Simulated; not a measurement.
The structure in question:

```yaml
crystal:
  lattice:
    - [4.26069, 0.00000, 0.00000]
    - [0.00000, 4.26069, 0.00000]
    - [0.00000, 0.00000, 10.13199]
  atoms:
    - { symbol: Ca, position: [0.00000, 0.00000, 0.00000] }
    - { symbol: Ge, position: [0.00000, 0.00000, 0.37689] }
    - { symbol: Ge, position: [0.50000, 0.50000, 0.12311] }
    - { symbol: Pd, position: [0.00000, 0.50000, 0.25000] }
    - { symbol: Pd, position: [0.50000, 0.00000, 0.25000] }
    - { symbol: Ca, position: [0.50000, 0.50000, 0.50000] }
    - { symbol: Ge, position: [0.50000, 0.50000, 0.87689] }
    - { symbol: Ge, position: [0.00000, 0.00000, 0.62311] }
    - { symbol: Pd, position: [0.50000, 0.00000, 0.75000] }
    - { symbol: Pd, position: [0.00000, 0.50000, 0.75000] }
```

### Before looking at a picture, describe the arrangement of atoms.

Chemical formula CaGe$_{2}$Pd$_{2}$. Space group I4/mmm (No. 139), lattice body-centred tetragonal. In terms of structure types, this is ThCr₂Si₂ type. Content of the cell: 2 Ca, 4 Ge, 4 Pd (Z = 2).

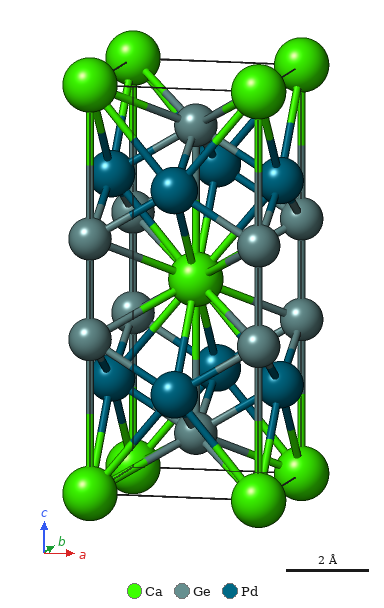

A ball-and-stick rendering, viewed slightly off an axis. The wireframe shows the conventional unit cell.

Starting structure: a structure listed in the Materials Project. Earlier steps of the study may have refined or changed the cell and positions. A calculation with the program used it as input.

The PBEsol phonon run behind this took 7.6 min of wall time on 2 threads of Intel Xeon Platinum 8223CL (Skylake/Cascade Lake), with a peak memory of 3.4 GiB. Launch command: `dft run input.yaml --threads 2 --pin off --max-ram 7168MiB --backend cpu --events-out ev --progress --plain --runs-dir out`. The host was shared, so the time is rough. The program was a development build.
